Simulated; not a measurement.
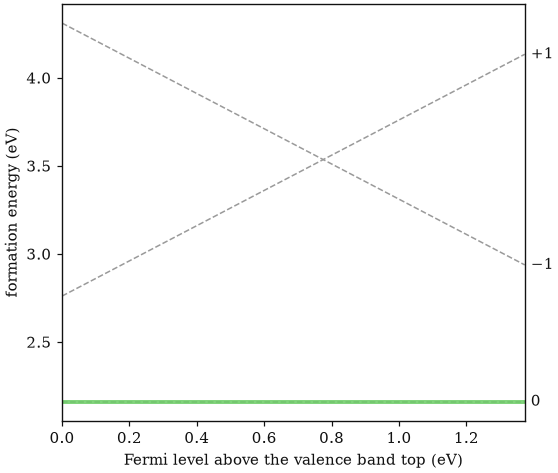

Plotted: formation energy of each charge state against the Fermi level for substitution (removed Si, added Zr) in SiC. The thick line follows the lowest charge state; the axis spans the host's computed gap.

Cell as given: a = 3.097 Å, b = 3.097 Å, c = 3.097 Å, α = 60.00°, β = 60.00°, γ = 60.00°; 2 atoms.

How it was computed, with an electronic-structure code: charge states of a point defect in a periodic supercell, each relaxed, energies over the elements' standard states with the Fermi level at the host's valence band top, point-charge and potential alignment terms added, no band filling term, levels over that top; plane waves with PAW datasets; energies extrapolated to zero smearing. Level: PBE, allowed.

- host atoms in supercell: 32
- wave cutoff: 420 eV
- k mesh: 2×2×2
- occupations: Gaussian
- smearing width: 0.01 eV
- k shift: (0.5, 0.5, 0.5) (mesh steps)
- start displacement: 0.05 Å
- defect kind: substitution
- removed element: Si
- added element: Zr
- defect place: (0.25, 0.25, 0.25) (fraction of the host cell vector)
- host gap: 1.373 eV
- static dielectric xx yy zz: (10.39, 10.39, 10.39)

Where do the charge transition levels lie?

Answer. Of the charges run, 0 is the lowest at every Fermi level in the gap, so no transition level between them lies inside it.

Which charge is stable in p-type, intrinsic and n-type conditions?

Answer. Of the charges run, the lowest is 0 at the valence band top, 0 at mid-gap and 0 at the conduction band bottom, 1.37 eV higher.

What is the formation energy at mid-gap?

Answer. With the Fermi level at mid-gap the formation energy is 2.2 eV against the elements' standard states.

Caveats: a crossing between the sampled k points may be missed; charged cell in a neutralising background; coarse k mesh; fractional moment from partly filled bands; narrow smearing for a metal; potential alignment in doubt; random start near the defect, other minima possible; small supercell.

Wall times with 32 atoms in the input: PBE single point, 2.5 s; PBE relaxation (3 runs), 33 s to 1.8 min each. They ran on 4 threads of Arm Neoverse V1. Launch command of the longest: `dft run input.yaml --threads 4 --pin off --max-ram 10240MiB --backend cpu --events-out ev --progress --plain --runs-dir out`. Each time covers all that its run computed. The machines were shared, and the program was a development build.
